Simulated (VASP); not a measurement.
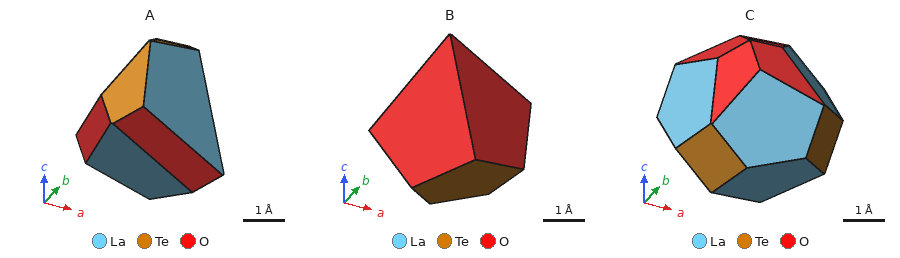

Computed Voronoi cells of the 3 sites of this structure, drawn to one scale and in one orientation; each face has the colour of the neighbour behind it.

La2TeO2, space group I4/mmm (No. 139), a = 4.113 Å, b = 4.113 Å, c = 13.080 Å, α = 90.00°, β = 90.00°, γ = 90.00°

```json
{"site": "La", "Wyckoff": "4e", "x": "0.5000", "y": "0.5000", "z": "0.1540"}
{"site": "Te", "Wyckoff": "2a", "x": "0.0000", "y": "0.0000", "z": "0.0000"}
{"site": "O", "Wyckoff": "4d", "x": "0.5000", "y": "0.0000", "z": "0.2500"}
```

Source: an entry of the Crystallography Open Database, as set up for an electronic-structure calculation.

Question: Which cell belongs to which site?

Answer: A is O (12 faces above 1 % of the solid angle, 17.9 Å³, mostly facing La); B is La (9 faces above 1 % of the solid angle, 20.8 Å³, mostly facing O); C is Te (20 faces above 1 % of the solid angle, 33.0 Å³, mostly facing La).

Time and hardware: the PBE single point behind this (5 atoms in its input) took 13 min of wall time on one MPI rank of Intel Xeon Platinum 8488C (Sapphire Rapids). Launch command: `mpirun -np 1 vasp_std > vasp.out`. The host was shared with other jobs, which can slow a run.
